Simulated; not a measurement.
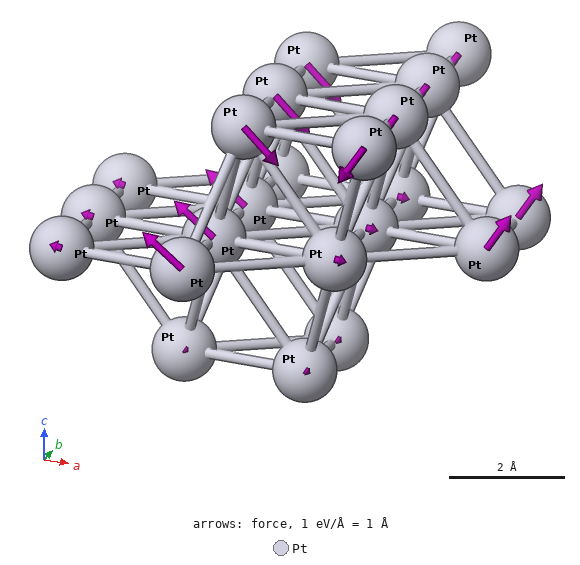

Starting geometry of a slab of composition Pt (cut from the Fm-3m phase) with the computed forces as purple arrows. Style: ball-and-stick. Shown: the atoms within 5.0 Å of the atom that moves most (axes of the 1 × 3 repeat of the cell, outlined in the plane, without the vacuum (origin shifted)), slightly off an axis.

Case: stripe over 2 of 6 cells, two steps. 12 atoms are held fixed.

The calculation used DFT PBE, scalar-relativistic, plane waves, PAW. (plane-wave cutoff 420 eV; k-point mesh 2 × 12 × 1; occupations gaussian; smearing width 0.1 eV; no spin polarisation; dipole correction; atoms relaxed in a fixed cell; force threshold 0.02 eV/Å; at most 45 steps)

What follows when this structure is relaxed?

It isn't relaxed: the largest force vector, on a Pt atom, is 0.97 eV/Å. The final displacements follow the starting forces only in part (cosine between the two patterns 0.79). The atom that moves furthest is a Pt atom (0.32 Å at 30° to the normal (−c side)). The lattice vectors keep their values. Some distances before and after: Pt–Pt 2.807 → 3.112 Å, Pt–Pt 2.807 → 3.036 Å, Pt–Pt 2.807 → 2.642 Å, Pt–Pt 2.807 → 2.695 Å. After 4 geometry steps the energy has fallen by 0.408 eV per cell of the calculation. Largest force component left free by the constraints: 0.68 eV/Å at the start, 0.017 eV/Å at the end. Cost: 11 min on 4 threads of Arm Neoverse V1, on a shared host, peak memory 5.1 GiB.
